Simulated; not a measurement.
BaTiO₃: several calculations on one system

## 1. Vibrations

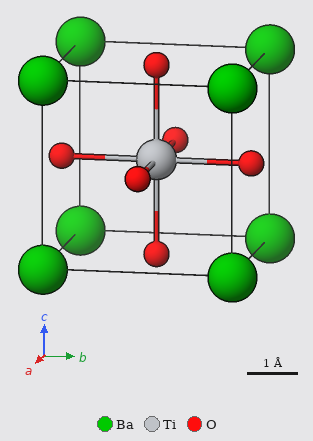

Phonons of solid BaTiO$_{3}$ relaxed at 25 GPa, space group Pm-3m (No. 221), at the zone centre. The picture is a ball-and-stick view of the conventional cell, seen slightly off an axis. Lengths and directions refer to the drawn axes. Only the shorter bonds are drawn.

All numbers below come from DFT PBE+U, scalar-relativistic, plane waves, PAW. Settings: plane-wave cutoff 420 eV; k-point mesh 8 × 8 × 8; occupations fixed; U Ti 4.0 eV; target pressure 25 GPa; no spin polarisation.

Frequencies are those without the non-analytic (LO–TO) term.

### List the optical modes.

The calculation's cell holds 5 atoms, so there are 12 optical modes, in 4 levels. The optical modes span 3T₁u + T₂u. No level is unstable.

| level | symmetry | frequency (cm⁻¹) | activity |
| --- | --- | --- | --- |
| 1 | T₁u | 210 | infrared-active |
| 2 | T₁u | 229 | infrared-active |
| 3 | T₂u | 297 | silent |
| 4 | T₁u | 556 | infrared-active |

The modes drawn as arrows (one member of each degenerate set):

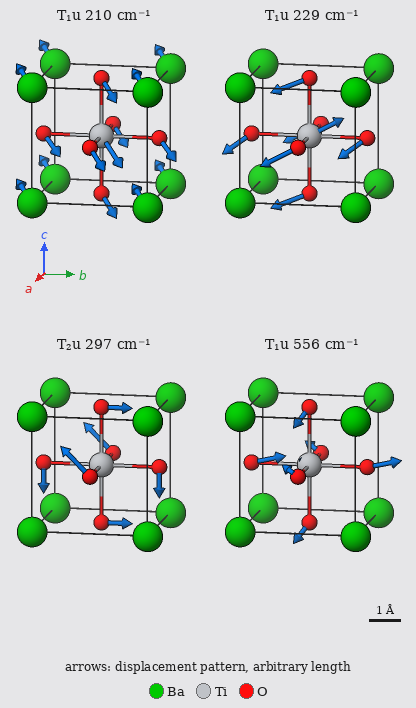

## 2. Vibrations

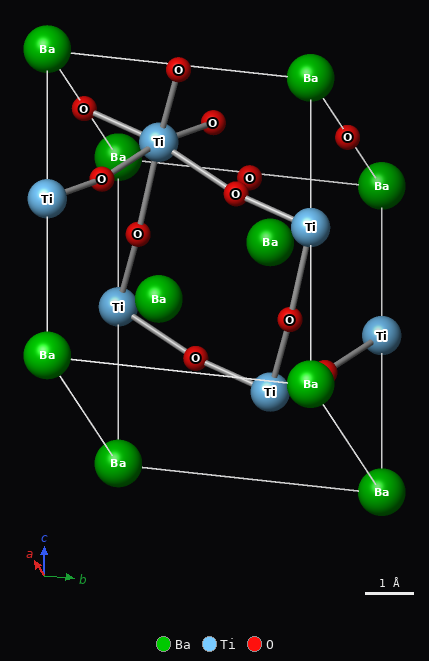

Phonons of solid BaTiO3 at 1.02 times its rest volume, space group R3m (No. 160), at the zone centre. The picture is a ball-and-stick view of the conventional cell (3 times the calculation's cell), seen from a free direction. Lengths and directions refer to the drawn axes. Only the shorter bonds are drawn.

Method: DFT PBE+U, scalar-relativistic, plane waves, PAW.

The input:
```yaml
crystal:
  lattice:
    - [2.8772121048, 1.6611591832, 2.3650449669]
    - [-2.8772121048, 1.6611591832, 2.3650449669]
    - [0.0, -3.3223183665, 2.3650449668]
  atoms:
    - { symbol: Ba, position: [0.0044831539, 0.0044831539, 0.0044831539] }
    - { symbol: Ti, position: [0.5159118307, 0.5159118307, 0.5159118307] }
    - { symbol: O, position: [0.4893774925, 0.4893774925, 0.9795500304] }
    - { symbol: O, position: [0.4893774925, 0.9795500304, 0.4893774925] }
    - { symbol: O, position: [0.9795500304, 0.4893774925, 0.4893774925] }
basis:
  ecutwfc: 420
kpoints:
  mp_grid: { grid: [6, 6, 6] }
hamiltonian:
  xc: pbe
  hubbard: { sites: [{ species: Ti, l: d, u_eff: 4.0 }] }
scf:
  occupations: { method: fixed }
output:
  eigenvalues: true
phonons:
  method: dfpt
  dielectric: true
  rigid_motions: translations
  eigenvectors: true
```

Command:
```bash
dft run input.yaml --threads 2 --pin off --max-ram 7168MiB --backend cpu --events-out ev --progress --plain --runs-dir out
```

Frequencies are those without the non-analytic (LO–TO) term.

Question: Which optical modes does it have, at what frequencies, and is it stable there?

Answer: The calculation's cell holds 5 atoms, so there are 12 optical modes, in 8 levels. The optical modes span 4E + 3A₁ + A₂. No level is unstable.

| level | symmetry | frequency (cm⁻¹) | activity |
| --- | --- | --- | --- |
| 1 | E | 145 | infrared- and Raman-active |
| 2 | A₁ | 149 | infrared- and Raman-active |
| 3 | E | 227 | infrared- and Raman-active |
| 4 | A₂ | 263 | silent |
| 5 | E | 278 | infrared- and Raman-active |
| 6 | A₁ | 283 | infrared- and Raman-active |
| 7 | E | 450 | infrared- and Raman-active |
| 8 | A₁ | 508 | infrared- and Raman-active |

The modes drawn as arrows (one member of each degenerate set), 6 of the levels:

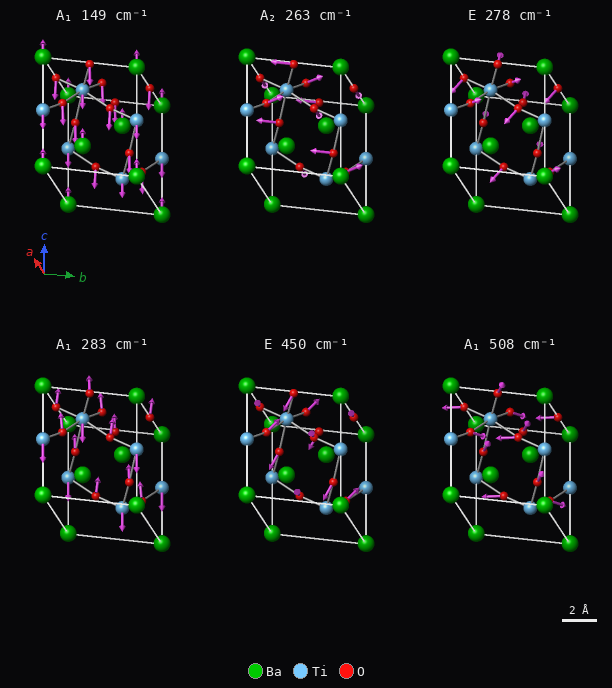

## 3. One mode

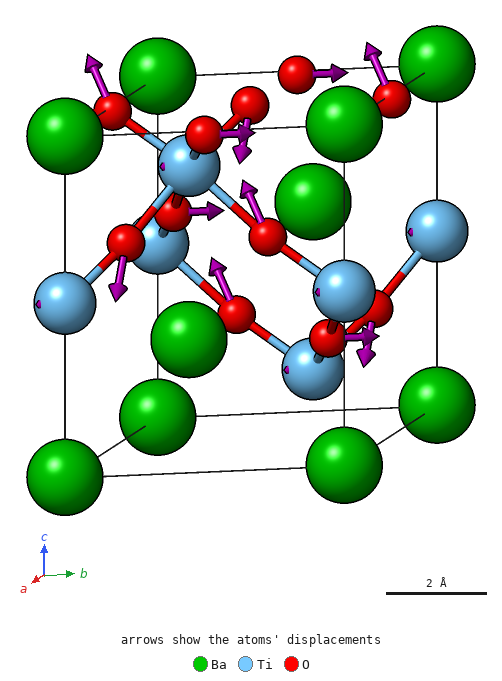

One vibrational mode of crystalline BaTiO₃ at the zone centre. The purple arrows give the relative displacements of the atoms. A ball-and-stick model of the conventional cell (3 times the calculation's cell), seen slightly off an axis. Lengths and directions refer to the drawn axes. Only the shorter bonds are drawn.

Level of theory: DFT PBE+U, scalar-relativistic, plane waves, PAW.

Input file:
```yaml
crystal:
  lattice:
    - [2.8603720851, 1.6514365933, 2.3460535783]
    - [-2.8603720851, 1.6514365933, 2.3460535783]
    - [0.0, -3.3028731867, 2.3460535783]
  atoms:
    - { symbol: Ba, position: [0.0026800181, 0.0026800181, 0.0026800181] }
    - { symbol: Ti, position: [0.5127992509, 0.5127992509, 0.5127992509] }
    - { symbol: O, position: [0.4903227049, 0.4903227049, 0.9825753212] }
    - { symbol: O, position: [0.4903227049, 0.9825753212, 0.4903227049] }
    - { symbol: O, position: [0.9825753212, 0.4903227049, 0.4903227049] }
basis:
  ecutwfc: 420
kpoints:
  mp_grid: { grid: [6, 6, 6] }
hamiltonian:
  xc: pbe
  hubbard: { sites: [{ species: Ti, l: d, u_eff: 4.0 }] }
scf:
  occupations: { method: fixed }
output:
  eigenvalues: true
phonons:
  method: dfpt
  dielectric: true
  rigid_motions: translations
  eigenvectors: true
```

Launched with:
```bash
dft run input.yaml --threads 2 --pin off --max-ram 7168MiB --backend cpu --events-out ev --progress --plain --runs-dir out
```

Frequencies are those without the non-analytic (LO–TO) term.

### What mode is this, and where does it lie in the spectrum?

This is the E mode (doubly degenerate; one member of the set is drawn) at 56.5 meV, optical level 7 of 8, counted from below, infrared- and Raman-active by symmetry. The Ba atoms hardly move; it stretches short O–Ti bonds (1.91 Å); the kinetic energy is shared as O 99 %, Ti 1 %. Its infrared intensity is 9.3 (D/Å)²/amu for the set.

## 4. One mode

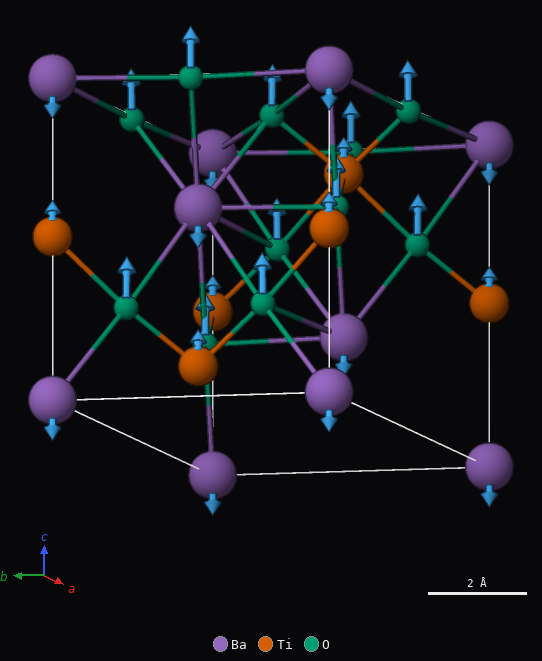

One vibrational mode of a crystal of BaTiO$_{3}$ at 0.98 times its rest volume at the zone centre. Displacements are drawn as blue arrows; their common scale and sign are arbitrary. The picture is a ball-and-stick view of the conventional cell (3 times the calculation's cell), seen from a free direction. Lengths and directions refer to the drawn axes.

Theory: DFT PBE+U, scalar-relativistic, plane waves, PAW. Set-up: plane-wave cutoff 420 eV; k-point mesh 6 × 6 × 6; occupations fixed; U Ti 4.0 eV; no spin polarisation.

Frequencies are those without the non-analytic (LO–TO) term.

Question: What mode is this, and where does it lie in the spectrum?

Answer: This is the A₁ mode at 162 cm⁻¹, optical level 2 of 8, counted from below, infrared- and Raman-active by symmetry. The O and Ti sublattices move against the Ba sublattice, along c; the kinetic energy is shared as O 48 %, Ba 39 %, Ti 13 %. Its infrared intensity is 12 (D/Å)²/amu.

## 5. Softest mode

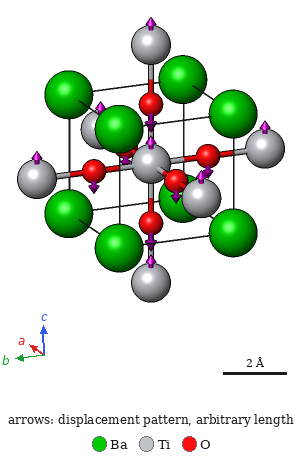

The lowest optical mode of crystalline BaTiO$_{3}$ relaxed at 8 GPa, space group Pm-3m (No. 221), at the zone centre. Displacements are drawn as purple arrows; their common scale and sign are arbitrary. The picture is a ball-and-stick view of the conventional cell, seen from a free direction. Lengths and directions refer to the drawn axes. Only the shorter bonds are drawn.

The calculation used DFT PBE+U, scalar-relativistic, plane waves, PAW. (plane-wave cutoff 420 eV; k-point mesh 8 × 8 × 8; occupations fixed; U Ti 4.0 eV; target pressure 8 GPa; no spin polarisation)

Frequencies are those without the non-analytic (LO–TO) term.

Q: Is this crystal at a minimum with respect to the drawn distortion?

A: Yes: this softest mode has a real frequency, and so have all others here. That speaks for this wave vector alone: the rest of the zone isn't judged here. This is the T₁u mode (triply degenerate; one member of the set is drawn) at 86 cm⁻¹, the lowest optical level, infrared-active by symmetry. The Ba atoms hardly move; it stretches short O–Ti bonds (1.98 Å); the kinetic energy is shared as O 58 %, Ti 42 %.

Time and hardware: 5 timed runs behind this (PBE+U phonon) took 4 to 8.6 min of wall time each (median 4.6 min), on 2 threads of Arm Neoverse V1. The hosts were shared, so the times are rough. The program was a development build.
